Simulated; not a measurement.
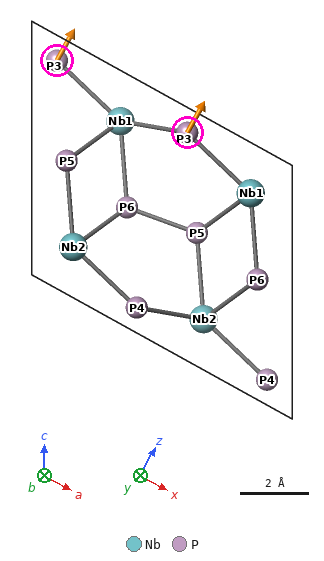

Solid NbP2 (C2/m): P3 (one in each cell of 6 atoms) is moved along Cartesian [0 0 1], all else fixed. The picture shows the reference cell. The orange arrows give the direction of positive displacement. The ringed atoms are those of the scanned coordinate. The picture is a ball-and-stick view of the conventional cell (2 times the calculation's cell), seen along the b axis. Lengths and directions refer to the drawn axes.

All numbers below come from an electronic-structure code, DFT PBE, scalar-relativistic, plane waves, PAW. Settings: plane-wave cutoff 420 eV; k-point mesh 16 × 16 × 8; occupations gaussian; smearing width 0.15 eV; no spin polarisation. Energies (free energies at the smearing named) are counted from the relaxed crystal.

```
Nb P
1.0
     4.44542   -1.64168    0.00625
     4.44542    1.64168    0.00625
    -3.67410    0.00000    6.61512
Nb P
2 4
Direct
  0.84041 0.84041 0.79964
  0.15959 0.15959 0.20036
  0.59688 0.59688 0.89980
  0.40312 0.40312 0.10020
  0.13391 0.13391 0.52597
  0.86609 0.86609 0.47403
```

### What energies does the calculation give (the displacement: −0.1000, −0.0667, −0.0333, 0.0000, 0.0667, 0.1000 Å)?

| displacement (Å) | energy change (meV/cell) |
| --- | --- |
| −0.1000 | 39.5 |
| −0.0667 | 18.0 |
| −0.0333 | 4.6 |
| 0.0000 | 0.0 |
| 0.0667 | 19.4 |
| 0.1000 | 44.6 |

Of the computed points the lowest is at the displacement 0.00 Å, 0.0 meV/cell. The end points stand at 39.5 meV/cell (−0.10 Å) and 44.6 meV/cell (0.10 Å). The curvature at zero is about 8.4 eV/Å². The well is nearly symmetric. The distortion takes the space group from C2/m to Cm.

Run times: 6 of the runs behind this (PBE single point; inputs of 6 atoms) needed 46 to 74 s of wall time each (median 54 s), on one thread of Intel Xeon 6975P-C (Granite Rapids). Launch command: `dft run input.yaml --threads 1 --pin off --max-ram 2560MiB --backend cpu --events-out ev --progress --plain --runs-dir out`. The hosts were shared, so the times are rough. The program was a development build.
